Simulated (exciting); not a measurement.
## A series of single points on Pt

System: Pt (2 atoms in the cell).
Method: Kohn-Sham DFT of a periodic cell, PBE, all-electron LAPW+lo, shipped species files, no spin polarisation (exciting sodium).

The 7 runs differ only in the geometry, by an even scaling of the cell at fixed fractional positions. The structure derives from a Materials Project entry.

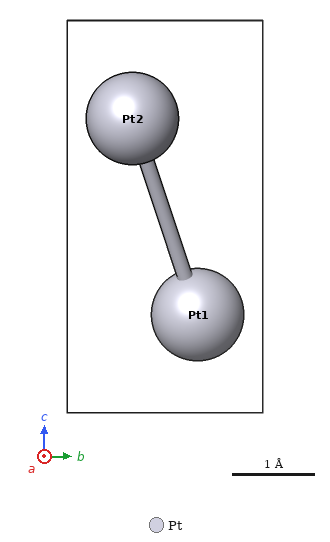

Figure 1. The structure of run 4 (ball-and-stick view of the cell of the calculation, along the a axis; atoms are numbered from 1 in the order of the input).

**Input of run 4**
```
<input>
  <title>Pt</title>
  <structure speciespath="./" tshift="false">
    <crystal scale="1">
      <basevect>5.216901935533 0.000000000000 0.000000000000</basevect>
      <basevect>-2.608450967767 4.517969605154 0.000000000000</basevect>
      <basevect>0.000000000000 0.000000000000 9.055820812507</basevect>
    </crystal>
    <species speciesfile="Pt.xml" rmt="2.3">
      <atom coord="0.333333333300 0.666666666700 0.250000000000"/>
      <atom coord="0.666666666700 0.333333333300 0.750000000000"/>
    </species>
  </structure>
  <groundstate do="fromscratch" ngridk="11 11 6" rgkmax="9" gmaxvr="14" lmaxapw="10" lmaxmat="10" lmaxvr="8" xctype="GGA_PBE" stype="Fermi Dirac" swidth="0.00183747" nempty="18" ValenceRelativity="iora*" epsengy="1e-05" epspot="1e-05" maxscl="60" tforce="true" outputlevel="normal"/>
</input>
```

Command:
```bash
OMP_NUM_THREADS=1 exciting_smp
```

Lattice vectors (Å) and fractional positions of run 4:
```
   2.760666    0.000000    0.000000
  -1.380333    2.390807    0.000000
   0.000000    0.000000    4.792134
Pt  0.333333  0.666667  0.250000
Pt  0.666667  0.333333  0.750000
```

Run 3 has the same physical settings and fractional positions; its lattice vectors (Å) are:
```
   2.742137    0.000000    0.000000
  -1.371069    2.374760    0.000000
   0.000000    0.000000    4.759971
```

**Results, with one run withheld**

```csv
run,volume per atom (Å³),"free energy per atom, from the lowest run given (meV)"
1,14.866,42.63
2,15.182,19.43
3,15.498,?
4,15.815,0.00
5,16.131,5.40
6,16.447,19.73
7,16.763,40.58
```

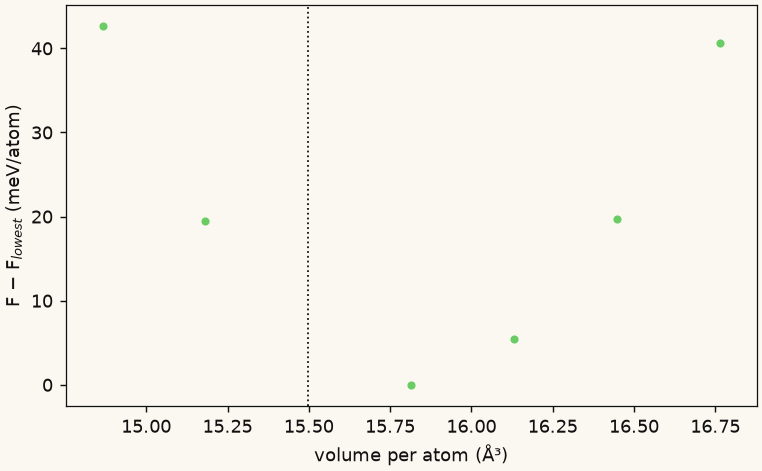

Figure 2. Free energy per atom of the runs given; the dotted line marks run 3.

What should run 3 give?

A cubic polynomial in V^(−2/3) (the Birch–Murnaghan form), fitted to the 6 runs given, misses them by at most 0.70 meV per atom. With x = V^(−2/3) − 0.15852 Å⁻², it reads F = 0.69233 − 561.39 x + 1.0307e+06 x² − 8.509e+06 x³ (meV per atom). At run 3 it gives 4.97 meV per atom, and the run itself gives 3.24. The fit has its minimum at 15.803 Å³ per atom, where V d²F/dV² gives 233 GPa. Cell shape and fractional positions are held, so this is the stiffness under even scaling; the relaxed bulk modulus wasn't computed.

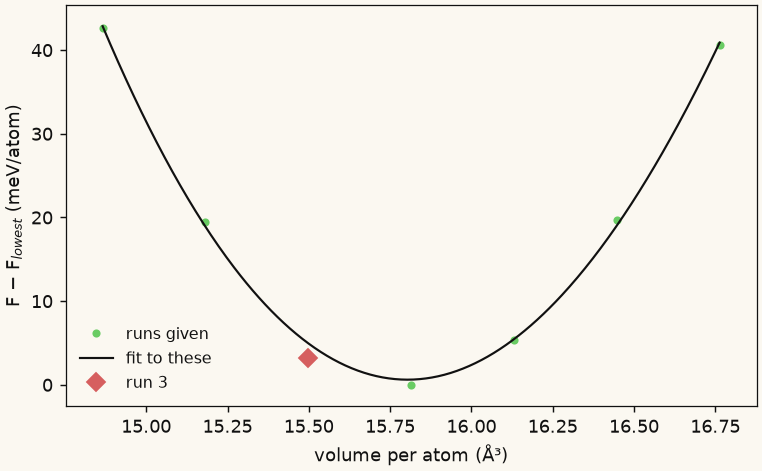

Figure 3. The fit and the withheld run.

**Some lines of the output (run 3)**
```
[...]
 DOS at Fermi energy (states/Ha/cell)       :       118.71322574
 Absolute change in total energy   (target) :  0.185451E-03  ( 0.100000E-04)
 Total energy                               :    -36893.43119969
 Fermi energy                               :         0.46508589
 DOS at Fermi energy (states/Ha/cell)       :       118.71325378
 Absolute change in total energy   (target) :  0.294232E-04  ( 0.100000E-04)
 Total energy                               :    -36893.43120080
 DOS at Fermi energy (states/Ha/cell)       :       118.71325007
 Absolute change in total energy   (target) :  0.110277E-05  ( 0.100000E-04)
 Total energy                               :    -36893.43120210
 DOS at Fermi energy (states/Ha/cell)       :       118.71324288
 Absolute change in total energy   (target) :  0.130305E-05  ( 0.100000E-04)
 Total energy                               :    -36893.43120271
 DOS at Fermi energy (states/Ha/cell)       :       118.71324242
```

Notes: Spin–orbit coupling is left out, which matters for Pt.

Wall time of the runs with 2 atoms in the input: PBE equation of state (6 runs), 2.6 to 3.2 min each; PBE single point, 3.2 min. They ran on one thread of Arm Neoverse V1. Each time covers all that its run computed. The hosts were shared, so the times are rough.
